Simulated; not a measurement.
**Geometry relaxation of Zn15Se16 (part 2 of 2)**

Zn15Se16 (defect cell, 31 atoms in the cell); DFT, PBE, plane waves, PAW, spin-polarised; cutoff 420 eV, 2×2×2 k-mesh, Gaussian smearing of 0.01 eV, collinear spins. The structure derives from a Materials Project entry. The run did not end well. It belongs to a series of runs on one base structure; here: Zn vacancy (site a), charge +0, atoms relaxed at the host's cell. The settings are looser than a standard set-up, so the numbers are not reference values.

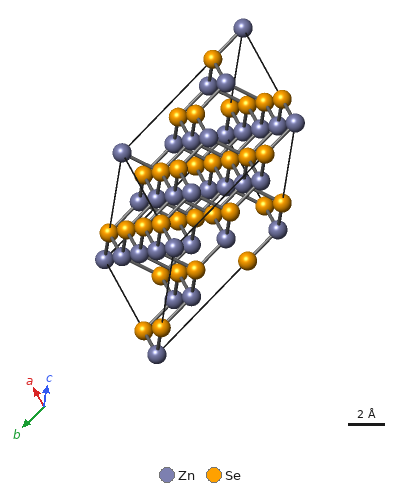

The geometry at step 1 of the log (ball-and-stick view of the cell of the calculation, seen at an oblique angle).

Output, continued
```
  k-point 0 ↑: bands = ["-40.9138", "-40.9138", "-40.9138", "-40.9137", "-40.9137", "-40.9137", "-40.9137", "-40.9137", "-40.9137", "-40.9136", ... 53 levels left out ..., "-40.6996", "-40.6937", "-40.6937", "-40.6936", "-40.6936", "-40.6936", "-40.6936", "-40.6936", "-40.6936", "-40.6752", "-40.6752", "-40.6752", "-40.6752", "-40.6752", "-40.6752", "-40.6752", "-40.6752", "-6.7999", "-6.7999", "-6.7999", "-6.6401", "-6.3182", "-6.3182", "-6.3182", "-6.3179", "-6.3179", "-6.3179", "-6.3179", "-6.3179",
      "-6.0250", "-5.9890", "-5.9890", "-5.9890", "-0.4412", "-0.4412", "-0.4412", "-0.4373", "-0.4373", "-0.4373", "-0.4370", "-0.4370", "-0.4268", "-0.3994", "-0.3994", "-0.3994", "-0.3931", "-0.3931", "-0.3931", "-0.3893", "-0.3893", "-0.3893", "-0.3658", "-0.3658", "-0.3658", "-0.3636", "-0.3636", "-0.3614", "-0.3348", "-0.3348", "-0.3348", "-0.3118", "-0.3118", "-0.3118", "-0.3112", "-0.3035", "-0.3035", "-0.2398", "-0.2398", "-0.2398",
      "-0.2286", "-0.2286", "-0.2286", "-0.2263", "-0.2263", "-0.2263", "-0.1936", "-0.1927", "-0.1927", "-0.1457", "-0.1457", "-0.1457", "-0.1443", "-0.1443", "-0.1443", "-0.1238", "-0.1238", "-0.1238", "-0.1149", "-0.1149", "-0.1109", "-0.1109", "-0.1109", "-0.1033", "-0.1022", "-0.1022", "-0.1022", "-0.0477", "-0.0477", "-0.0477", "-0.0125", "-0.0125", "-0.0060", "-0.0060", "-0.0060", "-0.0003", "-0.0003", "-0.0003", "0.0472", "1.4760",
      "1.4760", "1.4760", "1.5014", "1.5014", "1.5200", "1.5200", "1.5200", "1.5814", "1.5814", "1.5814", "2.4787", "3.0142", "3.0142", "3.0142", "3.3555", "3.6184", "3.6184", "3.6184", "3.6285", "3.6285", "3.6285", "3.6750", "3.6750", "3.8113", "3.8113", "3.8113", "4.4079", "4.4079", "4.4079", "4.4120", "4.4404", "4.4404", "4.4884", "4.5059", "4.5059", "4.5059", "4.8134", "4.8134", "4.8134", "5.4850",
      "5.4850", "5.4857", "5.4857", "5.4857", "5.6956", "5.6956", "5.6956", "8.6695", "8.6695", "8.6695", "8.9629", "9.6951", "9.6951", "9.6951", "9.7089", "9.7089", "9.7089", "9.7968", "9.7968", "9.9472", "9.9472", "9.9472", "10.6175", "11.4698", "11.4698", "11.4854", "11.4854", "11.4854", "11.5399", "11.5399", "11.5399", "11.6633", "11.6633", "11.6633", "12.3900", "12.3900", "12.3900", "12.4018", "12.4182", "12.4182",
      "12.4663", "12.4663", "12.4663", "12.8336", "12.8336", "12.8336", "13.3056", "13.4331", "13.4331", "13.4331", "13.5256"]
  k-point 1 ↑: bands = ["-40.9138", "-40.9138", "-40.9137", "-40.9137", "-40.9137", "-40.9137", "-40.9137", "-40.9137", "-40.9137", "-40.9136", ... 53 levels left out ..., "-40.6996", "-40.6937", "-40.6937", "-40.6936", "-40.6936", "-40.6936", "-40.6936", "-40.6936", "-40.6936", "-40.6752", "-40.6752", "-40.6752", "-40.6752", "-40.6752", "-40.6752", "-40.6752", "-40.6752", "-6.9742", "-6.6375", "-6.5943", "-6.5943", "-6.5371", "-6.4131", "-6.3917", "-6.3917", "-6.3611", "-6.2620", "-6.2268", "-6.2268",
      "-6.0840", "-5.9683", "-5.9564", "-5.9564", "-0.4796", "-0.4552", "-0.4552", "-0.4352", "-0.4352", "-0.4329", "-0.4265", "-0.4181", "-0.4061", "-0.4061", "-0.4022", "-0.3980", "-0.3933", "-0.3886", "-0.3868", "-0.3840", "-0.3821", "-0.3821", "-0.3766", "-0.3714", "-0.3714", "-0.3665", "-0.3621", "-0.3442", "-0.3442", "-0.3340", "-0.3336", "-0.3336", "-0.3304", "-0.3113", "-0.3113", "-0.3089", "-0.3062", "-0.2680", "-0.2680", "-0.2500",
      "-0.2179", "-0.1894", "-0.1894", "-0.1863", "-0.1789", "-0.1718", "-0.1692", "-0.1650", "-0.1650", "-0.1628", "-0.1462", "-0.1459", "-0.1424", "-0.1424", "-0.1396", "-0.1369", "-0.1318", "-0.1318", "-0.1255", "-0.1252", "-0.1252", "-0.1236", "-0.1235", "-0.1197", "-0.1051", "-0.1051", "-0.1030", "-0.1009", "-0.0939", "-0.0828", "-0.0701", "-0.0701", "-0.0581", "0.0262", "0.0262", "0.0494", "0.0528", "0.0726", "0.0726", "1.3481",
      "1.3916", "1.3930", "1.3930", "1.4083", "1.4382", "1.4953", "1.5490", "1.5490", "1.8376", "2.2739", "2.6331", "2.6605", "2.6605", "3.1162", "3.1286", "3.1871", "3.1871", "3.5617", "3.6144", "3.7169", "3.7169", "3.8343", "4.1413", "4.1413", "4.2647", "4.3062", "4.3076", "4.3076", "4.3439", "4.3529", "4.3529", "4.3597", "4.4496", "4.5643", "4.5643", "4.7467", "4.9966", "5.0376", "5.1030", "5.1030",
      "5.1265", "5.1322", "5.3036", "5.3089", "5.3089", "5.6599", "5.6599", "8.6152", "9.2592", "9.2854", "9.2854", "9.4351", "9.4896", "9.7889", "9.9473", "9.9473", "9.9619", "10.0270", "10.0270", "10.1314", "10.2450", "10.3971", "10.5757", "10.6178", "10.6178", "10.8736", "10.9207", "11.1073", "11.1073", "11.1611", "11.8534", "11.9142", "11.9578", "11.9578", "12.0951", "12.1371", "12.1371", "12.1707", "12.4831", "12.4831",
      "12.6356", "12.6893", "12.6893", "12.7010", "12.7349", "12.7349", "12.7469", "12.7825", "12.8308", "12.8680", "13.4197"]
  k-point 0 ↓: bands = ["-40.9041", "-40.9041", "-40.9041", "-40.9041", "-40.9040", "-40.9040", "-40.9040", "-40.9040", "-40.9040", "-40.9040", ... 53 levels left out ..., "-40.6614", "-40.6614", "-40.6614", "-40.6614", "-40.6614", "-40.6477", "-40.6477", "-40.6477", "-40.6477", "-40.6477", "-40.6476", "-40.6476", "-40.6476", "-40.6439", "-40.6438", "-40.6438", "-40.6438", "-6.7540", "-6.7540", "-6.7540", "-6.5685", "-6.2774", "-6.2774", "-6.2774", "-6.2770", "-6.2770", "-6.2770", "-6.2764", "-6.2764",
      "-5.8141", "-5.7544", "-5.7544", "-5.7544", "-0.4310", "-0.4310", "-0.4310", "-0.4295", "-0.4295", "-0.4241", "-0.4241", "-0.4241", "-0.4205", "-0.3904", "-0.3904", "-0.3904", "-0.3854", "-0.3854", "-0.3854", "-0.3755", "-0.3755", "-0.3755", "-0.3534", "-0.3534", "-0.3534", "-0.3515", "-0.3515", "-0.3421", "-0.3247", "-0.3247", "-0.3247", "-0.3050", "-0.2977", "-0.2977", "-0.2977", "-0.2897", "-0.2897", "-0.2250", "-0.2250", "-0.2250",
      "-0.2215", "-0.2215", "-0.2215", "-0.2180", "-0.2180", "-0.2180", "-0.1846", "-0.1846", "-0.1817", "-0.1406", "-0.1406", "-0.1406", "-0.1394", "-0.1394", "-0.1394", "-0.1150", "-0.1150", "-0.1150", "-0.1091", "-0.1091", "-0.1050", "-0.1050", "-0.1050", "-0.0984", "-0.0962", "-0.0962", "-0.0962", "-0.0328", "-0.0328", "-0.0328", "-0.0020", "-0.0020", "0.0035", "0.0035", "0.0035", "0.0101", "0.0101", "0.0101", "0.0632", "1.4978",
      "1.4978", "1.4978", "1.5353", "1.5353", "1.5486", "1.5486", "1.5486", "1.6292", "1.6292", "1.6292", "2.5698", "3.0569", "3.0569", "3.0569", "3.4089", "3.6548", "3.6548", "3.6548", "3.6612", "3.6612", "3.6612", "3.7367", "3.7367", "3.8925", "3.8925", "3.8925", "4.4316", "4.4397", "4.4397", "4.4397", "4.4981", "4.4981", "4.5785", "4.5785", "4.5785", "4.7946", "4.9884", "4.9884", "4.9884", "5.5292",
      "5.5292", "5.5357", "5.5357", "5.5357", "5.9580", "5.9580", "5.9580", "8.7001", "8.7001", "8.7001", "9.0001", "9.7132", "9.7132", "9.7132", "9.7339", "9.7339", "9.7339", "9.8274", "9.8274", "9.9829", "9.9829", "9.9829", "10.6562", "11.4945", "11.4945", "11.5158", "11.5158", "11.5158", "11.5813", "11.5813", "11.5813", "11.7004", "11.7004", "11.7004", "12.4028", "12.4028", "12.4028", "12.4410", "12.4410", "12.4431",
      "12.5046", "12.5046", "12.5046", "12.8696", "12.8696", "12.8696", "13.3590", "13.4433", "13.4433", "13.4433", "13.5640"]
  k-point 1 ↓: bands = ["-40.9042", "-40.9041", "-40.9041", "-40.9041", "-40.9041", "-40.9040", "-40.9040", "-40.9040", "-40.9040", "-40.9040", ... 53 levels left out ..., "-40.6614", "-40.6614", "-40.6614", "-40.6614", "-40.6614", "-40.6477", "-40.6477", "-40.6477", "-40.6477", "-40.6477", "-40.6476", "-40.6476", "-40.6476", "-40.6439", "-40.6438", "-40.6438", "-40.6438", "-6.9230", "-6.5977", "-6.5469", "-6.5469", "-6.4898", "-6.3698", "-6.3420", "-6.3420", "-6.3139", "-6.2208", "-6.1826", "-6.1826",
      "-5.8571", "-5.7402", "-5.7344", "-5.7344", "-0.4687", "-0.4451", "-0.4451", "-0.4244", "-0.4241", "-0.4241", "-0.4186", "-0.4058", "-0.3983", "-0.3983", "-0.3917", "-0.3889", "-0.3815", "-0.3794", "-0.3756", "-0.3745", "-0.3692", "-0.3692", "-0.3636", "-0.3607", "-0.3607", "-0.3533", "-0.3521", "-0.3317", "-0.3317", "-0.3207", "-0.3207", "-0.3201", "-0.3195", "-0.3000", "-0.3000", "-0.2952", "-0.2894", "-0.2555", "-0.2555", "-0.2384",
      "-0.2074", "-0.1810", "-0.1770", "-0.1770", "-0.1708", "-0.1655", "-0.1642", "-0.1575", "-0.1569", "-0.1569", "-0.1412", "-0.1364", "-0.1361", "-0.1361", "-0.1323", "-0.1297", "-0.1255", "-0.1255", "-0.1186", "-0.1186", "-0.1178", "-0.1175", "-0.1156", "-0.1138", "-0.0988", "-0.0988", "-0.0971", "-0.0926", "-0.0885", "-0.0724", "-0.0596", "-0.0596", "-0.0455", "0.0395", "0.0395", "0.0596", "0.0708", "0.0843", "0.0843", "1.3676",
      "1.4211", "1.4283", "1.4283", "1.4433", "1.4687", "1.5246", "1.5849", "1.5849", "1.8792", "2.3368", "2.6603", "2.7043", "2.7043", "3.1498", "3.1884", "3.2377", "3.2377", "3.6578", "3.6638", "3.7684", "3.7684", "3.9825", "4.1870", "4.1870", "4.2907", "4.3452", "4.3473", "4.3473", "4.3960", "4.4162", "4.4162", "4.4176", "4.5188", "4.6712", "4.6712", "4.8584", "5.0706", "5.1656", "5.1656", "5.1900",
      "5.2099", "5.2248", "5.4210", "5.4210", "5.5941", "5.9037", "5.9037", "8.6653", "9.2811", "9.3174", "9.3174", "9.4651", "9.5165", "9.8190", "9.9720", "9.9720", "9.9869", "10.0724", "10.0724", "10.1695", "10.2748", "10.4347", "10.6052", "10.6492", "10.6492", "10.8876", "10.9466", "11.1390", "11.1390", "11.1861", "11.8980", "11.9423", "11.9910", "11.9910", "12.1260", "12.1627", "12.1627", "12.2078", "12.5023", "12.5023",
      "12.6508", "12.7196", "12.7205", "12.7205", "12.7575", "12.7575", "12.7677", "12.8181", "12.8751", "12.9204", "13.4770"]
End of that report.
Error: geometry relaxation did not converge after 1 steps: max|allowed force component| = 1.32e-1 eV/Å (threshold 2.5e-2). Raise `relax.max_steps` over both its present limit and 1, loosen `relax.f_tol`, or start from a geometry closer to equilibrium. Where this run's directory can be resumed (`checkpoint.write`), a resume goes on for up to `relax.max_steps` more
```

This output came from the following input.

Input
```yaml
crystal:
  lattice:
    - [5.7317611782, 5.7317611782, 5.7317611782]
    - [5.7317611782, -5.7317611782, -5.7317611782]
    - [-5.7317611782, 5.7317611782, -5.7317611782]
  atoms:
    - { symbol: Zn, position: [0.5, 0.5, 0.0] }
    - { symbol: Zn, position: [0.25, 0.25, 0.5] }
    - { symbol: Zn, position: [0.75, 0.5, 0.75] }
    - { symbol: Zn, position: [0.5, 0.25, 0.25] }
    - { symbol: Zn, position: [0.0, 0.5, 0.5] }
    - { symbol: Zn, position: [0.75, 0.25, 0.0] }
    - { symbol: Zn, position: [0.25, 0.0, 0.75] }
    - { symbol: Zn, position: [0.5, 0.0, 0.5] }
    - { symbol: Zn, position: [0.0, 0.25, 0.75] }
    - { symbol: Zn, position: [0.25, 0.75, 0.0] }
    - { symbol: Zn, position: [0.75, 0.0, 0.25] }
    - { symbol: Zn, position: [0.0, 0.0, 0.0] }
    - { symbol: Zn, position: [0.5, 0.75, 0.75] }
    - { symbol: Zn, position: [0.75, 0.75, 0.5] }
    - { symbol: Zn, position: [0.0, 0.75, 0.25] }
    - { symbol: Se, position: [0.25, 0.75, 0.25], spin: 0.5 }
    - { symbol: Se, position: [0.5, 0.75, 0.0] }
    - { symbol: Se, position: [0.25, 0.5, 0.5], spin: 0.5 }
    - { symbol: Se, position: [0.75, 0.75, 0.75] }
    - { symbol: Se, position: [0.5, 0.5, 0.25], spin: 0.5 }
    - { symbol: Se, position: [0.0, 0.75, 0.5] }
    - { symbol: Se, position: [0.75, 0.5, 0.0] }
    - { symbol: Se, position: [0.25, 0.25, 0.75] }
    - { symbol: Se, position: [0.5, 0.25, 0.5] }
    - { symbol: Se, position: [0.0, 0.5, 0.75] }
    - { symbol: Se, position: [0.25, 0.0, 0.0] }
    - { symbol: Se, position: [0.75, 0.25, 0.25] }
    - { symbol: Se, position: [0.0, 0.25, 0.0], spin: 0.5 }
    - { symbol: Se, position: [0.5, 0.0, 0.75] }
    - { symbol: Se, position: [0.75, 0.0, 0.5] }
    - { symbol: Se, position: [0.0, 0.0, 0.25] }
  host:
    lattice:
      - [0.0, 2.8658805891, 2.8658805891]
      - [2.8658805891, 0.0, 2.8658805891]
      - [2.8658805891, 2.8658805891, 0.0]
    atoms:
      - { symbol: Zn, position: [0.0, 0.0, 0.0] }
      - { symbol: Se, position: [0.25, 0.25, 0.25] }
basis:
  ecutwfc: 420
  xc_grid: 2
kpoints:
  mp_grid: { grid: [2, 2, 2], shift: [0.5, 0.5, 0.5] }
hamiltonian:
  xc: pbe
scf:
  occupations: { method: gaussian, width: 0.01 }
output:
  forces: true
  stress: false
  eigenvalues: true
  populations: true
  charged_corrections:
    defect_position: [0.25, 0.5, 0.25]
    epsilon: [[10.789, 0.0, 0.0], [0.0, 10.789, 0.0], [0.0, 0.0, 10.789]]
  write_density: true
  write_potential: true
  elf: true
  volumetric_format: npy
magnetization:
  spin_polarized: true
relax:
  adjacent_minimum: "off"
  f_tol: 0.025
  max_steps: 1
```

Command:
```bash
dft run input.yaml --threads 4 --pin off --max-ram 8192MiB --backend cpu --events-out ev --progress --plain --runs-dir out
```

What the run reported

```tsv
quantity	value
outcome	not converged
hardware	4 threads of AMD EPYC (Zen 3), 189 GiB of memory available, shared host
wall time	3.1 min (CPU time 9.6 min)
peak memory	3.8 GiB
```

Diagnosis

Settings noted for this run: Zn vacancy (site a), charge +0, atoms relaxed at the host's cell. The run did not converge: “geometry relaxation did not converge after 1 steps: max|allowed force component| = 1.32e-1 eV/Å (threshold 2.5e-2). Raise `relax.max_steps` over both its present limit and 1, loosen `relax.f_tol`, or start from a geometry closer to equilibrium …” Its last values aren't those of a finished run.
